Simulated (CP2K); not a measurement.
System: BaO2, space group I4/mmm, 3 atoms in the primitive cell. The cell is scaled at fixed shape and fractional positions. At 16.33 Å³/atom, a = 3.802 Å, c = 6.779 Å (tetragonal axes). Computed with CP2K 2026.2: PBEsol, POTENTIAL_UZH Ba GTH-PBE-q10, O GTH-PBE-q6; TZVP-MOLOPT-PBE-GTH basis, no spin polarisation, no spin-orbit coupling, 10×10×10 k mesh, Fermi-Dirac smearing of 0.05 eV.

At 16.33 Å³/atom the lowest conduction levels at the points plotted lie 1.99 eV (Z), 3.00 eV (N), 3.20 eV (Γ) and 4.81 eV (X) above the valence top at Z.

Question: How does each level move from 15.35 Å³/atom to 17.31 Å³/atom?

Answer: Z rises by 0.22 eV, N falls by 0.52 eV, Γ rises by 0.07 eV and X falls by 0.91 eV. Straight lines against ln V have slopes of +1.9 eV at Z, −4.4 eV at N, +0.5 eV at Γ and −7.6 eV at X. The lowest is the one at Z, over the whole range, so among these points the gap stays direct.

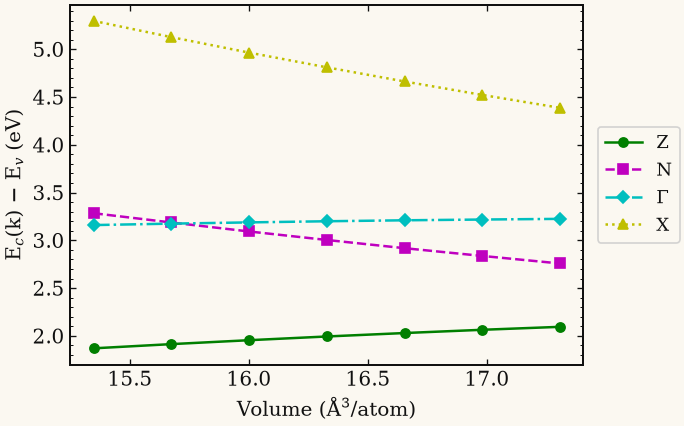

Lowest conduction level at each named k point, counted from the valence-band top at Z. In reduced coordinates of the cell that was run, Z is (0.5, 0.5, −0.5), N is (0.5, 0, 0) and X is (0.5, −0.5, 0).

```csv
volume,Z (eV),N (eV),Γ (eV),X (eV)
15.35 Å³/atom,1.87,3.28,3.16,5.30
15.67 Å³/atom,1.91,3.19,3.17,5.13
16.00 Å³/atom,1.96,3.09,3.19,4.96
16.33 Å³/atom,1.99,3.00,3.20,4.81
16.65 Å³/atom,2.03,2.92,3.21,4.66
16.98 Å³/atom,2.06,2.84,3.22,4.52
17.31 Å³/atom,2.09,2.76,3.23,4.39
```

The potentials were made for another functional. The basis of atomic orbitals isn't converged, which shifts gaps and empty levels. Spin-orbit coupling is left out, which matters for Ba. LDA, GGA and most meta-GGA functionals understate gaps.

Cost: 7 timed runs behind this (PBEsol single point; inputs of 3 atoms) needed 3.2 to 4.9 min of wall time each (median 3.7 min), on one thread of AMD EPYC 7R43 (Zen 3). Launch command of the longest: `OMP_NUM_THREADS=1 cp2k.psmp -i bao2_eos.inp -o bao2_eos.out`. The hosts were shared with other jobs, which can slow a run.
